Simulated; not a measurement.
```
Li F
1.0
     2.74644    0.00000    0.00000
    -1.37322    2.37849    0.00000
     0.00000    0.00000    4.76397
Li F
2 2
Direct
  0.33333 0.66667 0.38398
  0.66667 0.33333 0.88398
  0.33333 0.66667 0.99102
  0.66667 0.33333 0.49102
```

Space group P6₃mc; a cell that goes back to a database of computed crystals (as listed there, or changed since), not necessarily the ambient phase; not relaxed (largest force 0.8 eV/Å); computed pressure about 19 GPa in this cell.

Method: DFT LDA, scalar-relativistic, plane waves, PAW.

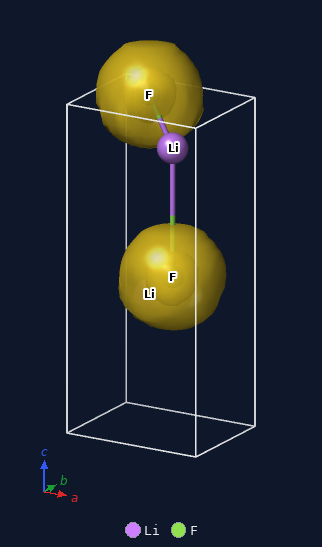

LiF. Isosurface of the ELF at 0.75 (yellow), seen slightly off an axis. Only the valence region is drawn (cores and ρ < 0.01 e/Å³ removed). Sticks mark near contacts.

Question: Where are the electrons localised?

Answer: The surface consists of two regions wrapped around F (the valence shell of each), counted in one cell of 4 atoms. Any copies at cell faces, edges or corners count once.

Values along some short contacts:
Li–F (1.67 Å): the ELF peaks at about 0.80 in the valence shell of F, 0.6 Å from its nucleus, and falls to about 0.15 next to Li: a largely ionic contact. Li–F (1.87 Å): the ELF peaks at about 0.85 in the valence shell of F, 0.6 Å from its nucleus, and falls to about 0 next to Li: an ionic contact with no shared pair.

The LDA single point behind this (4 atoms in its input) took 0.94 s of wall time on one thread of AMD EPYC 9R45 (Zen 5), with a peak memory of 0.37 GiB. Launch command: `dft run input.yaml --threads 1 --pin off --max-ram 2048MiB --backend cpu --events-out ev --progress --plain --runs-dir out`. The host was shared, and the program was a development build.
